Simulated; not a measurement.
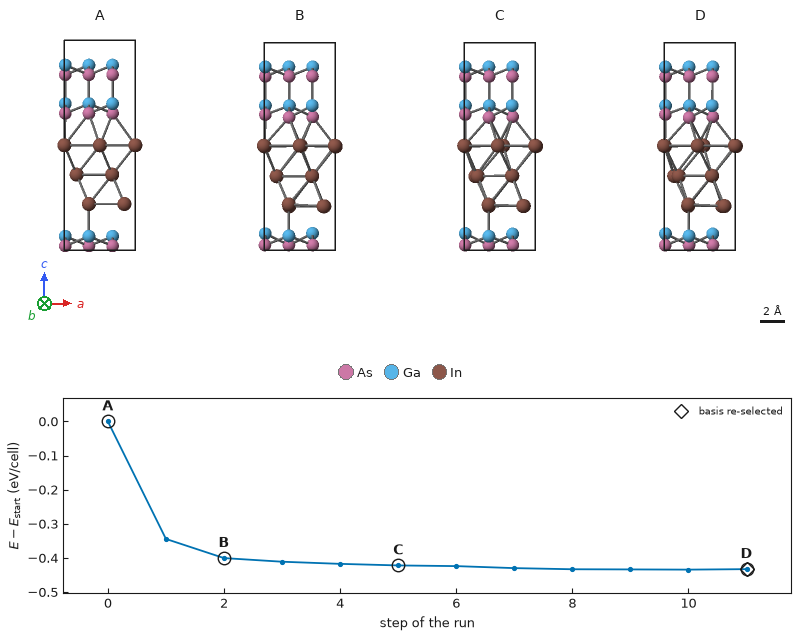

Frames of a relaxation of an interface cell of composition In₄Ga₃As₃, marked on the history of the run. Style: ball-and-stick. Shown: the cell of the calculation (origin shifted), along the b axis.

Case: film shifted by (0, 0) in the plane.

Method: DFT LDA, scalar-relativistic, plane waves, PAW. (plane-wave cutoff 420 eV; k-point mesh 6 × 6 × 2; occupations gaussian; smearing width 0.1 eV; no spin polarisation; cell relaxed at fixed a, b, gamma, alpha, beta; force threshold 0.02 eV/Å; at most 70 steps)

### What happens along the run?

An In atom moves most relative to the cell: 0.32 Å roughly along [3 1 0]. By element the largest moves are In 0.32 Å, As 0.24 Å, Ga 0.23 Å. Cell: a = b unchanged at 6.863 Å, c 17.572 → 17.376 Å (−1.1 %). Volume −1.1 %. Some distances before and after: In–In 3.431 → 3.723 Å, In–In 3.431 → 3.141 Å, In–In 3.431 → 3.700 Å, In–In 3.431 → 3.164 Å. Among the angles between lasting bonds that change: In–In–In 89.4° → 100.6°, In–In–In 90.0° → 100.2°, In–In–In 90.6° → 100.3°. Over 10 accepted moves (11 points after the start) the energy falls by 0.433 eV per cell of the calculation. The largest force component goes from 0.63 to 0.0079 eV/Å. The pressure goes from −1.17 to −1.29 GPa. At 1 point the geometry stayed and the basis and grid were re-selected for the new cell (energy shift of 1.4 meV per cell of the calculation at most each time). Energy changes below include the shifts from bases selected anew. From step 0 to 2: a Ga atom moves most (0.26 Å), volume −1.1 %, energy −0.400 eV per cell of the calculation. From step 2 to 5: an In atom moves most (0.21 Å), energy −21.5 meV per cell of the calculation. From step 5 to 11: an In atom moves most (0.16 Å), energy −10.9 meV per cell of the calculation.

```csv
step,"E − E(0), meV/atom","largest force component, eV/Å","pressure, GPa","volume, Å³/atom",note
0,0.00,0.6285,-1.17,23.890,
1,-11.47,0.3578,-1.42,23.770,
2,-13.34,0.1488,-1.35,23.624,
3,-13.70,0.0315,-1.40,23.659,
4,-13.90,0.0368,-1.35,23.641,
5,-14.06,0.0523,-1.30,23.624,
6,-14.12,0.0726,-1.20,23.580,
7,-14.32,0.0702,-1.28,23.626,
8,-14.43,0.0341,-1.28,23.619,
9,-14.45,0.0248,-1.31,23.630,
10,-14.47,0.0079,-1.29,23.624,
11,-14.42,0.0079,-1.29,23.624,"same geometry, new basis"
```

Timing: the LDA cell relaxation behind this (30 atoms in its input) took 38 min of wall time on 8 threads of Arm Neoverse V2, with a peak memory of 9 GiB. Command: `dft run input.yaml --threads 8 --pin off --max-ram 20480MiB --backend cpu --events-out ev --progress --plain --runs-dir out`. The host was shared, so the time is rough. The program was a development build.
